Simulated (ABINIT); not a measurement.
# NbB2 (P6/mmm) in ABINIT: settings compared, part 2 of 2

ABINIT 10.8.3 (patched build). Earlier steps stand in the parts before.

## 3. Single point, PBEsol

Contents of run.abi:

```
pp_dirpath "./"
pseudos "Nb.upf, B.upf"

acell 5.8316948206 5.8316948206 6.247434568
rprim
     1.0000000000     0.0000000000     0.0000000000
    -0.5000000000     0.8660254038     0.0000000000
     0.0000000000     0.0000000000     1.0000000000
ntypat 2
znucl 41 5
natom 3
typat 1 2 2
xred
     0.0000000000     0.0000000000     0.0000000000
     0.6666666667     0.3333333333     0.5000000000
     0.3333333333     0.6666666667     0.5000000000

ecut 1006.821291 eV

kptopt 1
ngkpt 8 8 6
nshiftk 1
shiftk 0.0 0.0 0.0

ixc -116133

nband 14
occopt 3
tsmear 0.00183747

nstep 100
tolvrs 1.0e-10

iomode 3
prtwf 0
prteig 0
prtebands 0
enunit 2
prtden 1
prtvha 1
prtvclmb 1
prtpot 1
prtelf 1
```

Potentials or basis: PseudoDojo NC SR PBEsol v0.4.1 standard.

Command:

```sh
$ abinit run.abi > log 2>&1
```

run.abo:

```text
.Version 10.8.3 of ABINIT
 Symmetries : space group P6/m m m (#191); Bravais hP (primitive hexag.)
================================================================================
 Values of the parameters that define the memory need of the present run
     intxc =       0    ionmov =       0      iscf =       7    lmnmax =       6
     lnmax =       6     mgfft =      36  mpssoang =       3    mqgrid =    3001
     natom =       3  nloc_mem =       1    nspden =       1   nspinor =       1
    nsppol =       1      nsym =      24    n1xccc =    2501    ntypat =       2
    occopt =       3   xclevel =       2
       mpw =        1992          nfft =       36864          nkpt =          40
================================================================================
================================================================================

--------------------------------------------------------------------------------
------------- Echo of variables that govern the present computation ------------
[... 233 lines left out ...]
================================================================================

 -outvars: echo values of variables after computation  --------
            acell      5.8316948206E+00  5.8316948206E+00  6.2474345680E+00 Bohr
           etotal     -6.8211029311E+01
            fcart      1.9238584051E-30  1.1107401680E-30 -0.0000000000E+00
                       7.6954336203E-30 -2.2214803361E-30 -0.0000000000E+00
                      -9.6192920254E-30  1.1107401680E-30 -0.0000000000E+00
            rprim      1.0000000000E+00  0.0000000000E+00  0.0000000000E+00
                      -5.0000000000E-01  8.6602540380E-01  0.0000000000E+00
                       0.0000000000E+00  0.0000000000E+00  1.0000000000E+00
           strten     -4.7067160819E-05 -4.7067161263E-05  8.6957441769E-06
                       0.0000000000E+00  0.0000000000E+00  0.0000000000E+00
           xangst      0.0000000000E+00  0.0000000000E+00  0.0000000000E+00
                       1.5429999990E+00  8.9085146477E-01  1.6529999989E+00
                       2.0242691361E-16  1.7817029295E+00  1.6529999989E+00
             xred      0.0000000000E+00  0.0000000000E+00  0.0000000000E+00
                       6.6666666667E-01  3.3333333333E-01  5.0000000000E-01
                       3.3333333333E-01  6.6666666667E-01  5.0000000000E-01
 Calculation completed.
```

It took 14 s on 1 thread of AMD EPYC 9R45 (Zen 5), shared host; peak memory 0.08 GiB.

What came out:

```
Free energy                                           : -1856.1167 eV
Pressure                                              : 0.8 GPa
Band gap on the k mesh                                : none (metal or under the smearing width)
Valence electrons inside the program's atomic spheres : Nb 9.49; B 2.79
```

Stress tensor (GPa, compression positive):
```
 1.38  0.00  0.00
 0.00  1.38  0.00
 0.00  0.00 -0.26
```

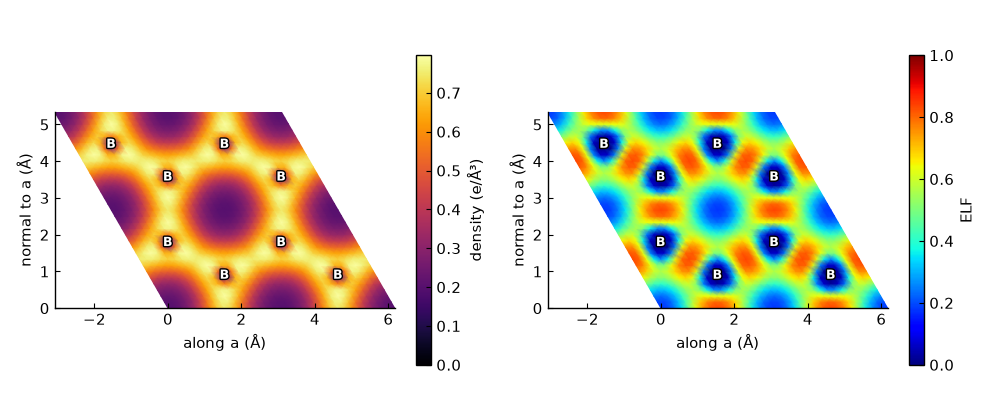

Density (left) and ELF (right) in the ab plane at z = 0.500 (fractional), which holds B. Only atoms in the plane are labelled. Both are smooth PAW fields of the valence electrons: close to the nuclei they are not physical.

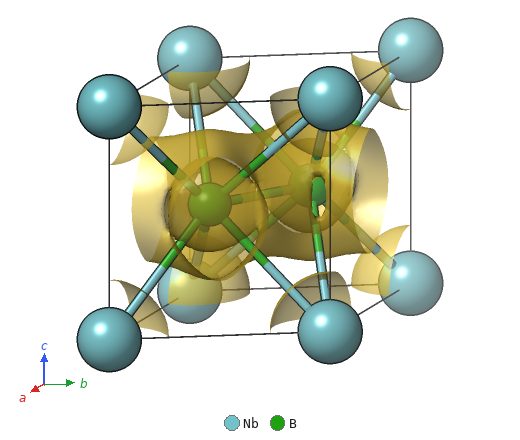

Surface of ELF = 0.57, just under the lower of the main maxima, in one cell; it is cut at the cell's faces.

ELF peaks at 0.84 on the B–B line, 0.9 Å from B; 0.63 beside B, off the lines to its neighbours, 0.9 Å from B.
